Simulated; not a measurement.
The structure in question:

```cif
data_structure
_symmetry_space_group_name_H-M 'F -4 3 m'
_symmetry_Int_Tables_number 216
_cell_length_a 5.9598
_cell_length_b 5.9598
_cell_length_c 5.9598
_cell_angle_alpha 90.000
_cell_angle_beta 90.000
_cell_angle_gamma 90.000
_cell_volume 211.69
loop_
_atom_site_label
_atom_site_type_symbol
_atom_site_symmetry_multiplicity
_atom_site_Wyckoff_symbol
_atom_site_fract_x
_atom_site_fract_y
_atom_site_fract_z
_atom_site_occupancy
In1 In 4 a 0.00000 0.00000 0.00000 1
P1 P 4 d 0.25000 0.25000 0.75000 1
```

> Summarise the structure in words.

It has the composition InP. The atoms follow space group F-43m (No. 216); the Bravais lattice is face-centred cubic. This arrangement goes by the name zinc blende (sphalerite type). The cell holds 8 atoms (4 In, 4 P), Z = 4. Each In atom has four P in a tetrahedral arrangement at 2.58 Å around it. About every P there are four In in a tetrahedral arrangement at 2.58 Å. The bonds build a three-dimensional framework.

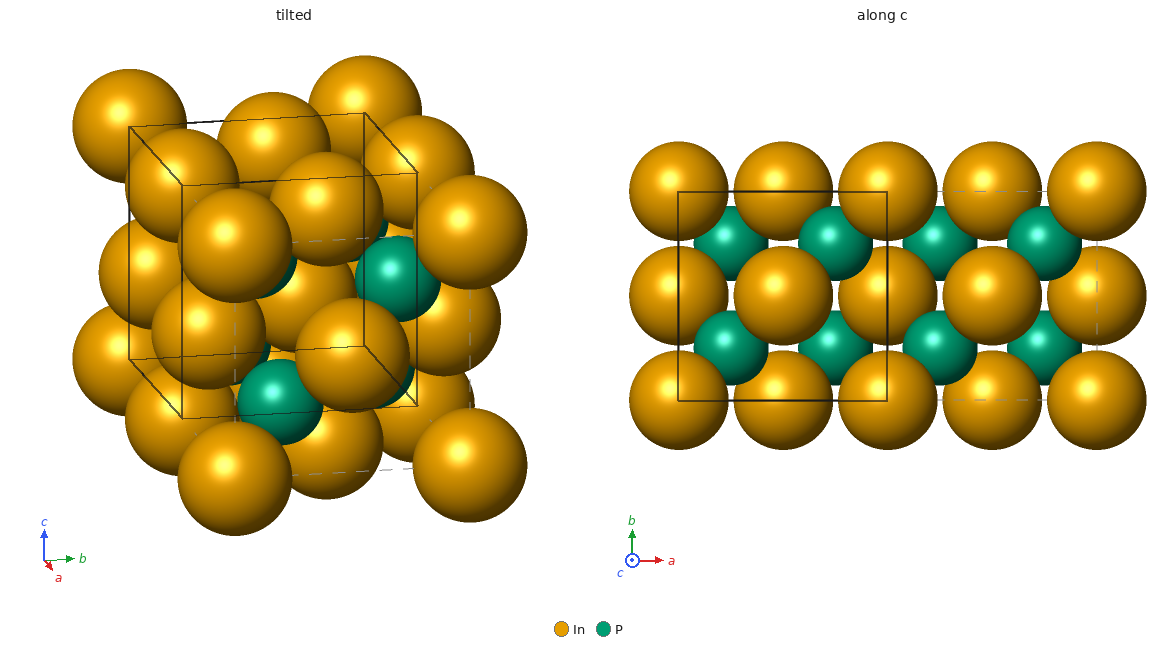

Drawn in the space-filling manner and seen slightly off an axis and along the c axis. A 2×1×1 array of cells is drawn; the conventional unit cell has the solid edges.

It goes back to a structure listed in the Materials Project. Earlier steps of the study may have refined or changed the cell and positions. A calculation with the program used it as input.

The PBE single point behind this (54 atoms in its input) needed 27 s on 8 threads of Intel Xeon at 2.5 GHz (Skylake/Cascade Lake), with a peak memory of 6.1 GiB. Command: `dft run input.yaml --threads 8 --pin off --max-ram 20480MiB --backend cpu --events-out ev --progress --plain --runs-dir out`. The host was shared, and the program was a development build.
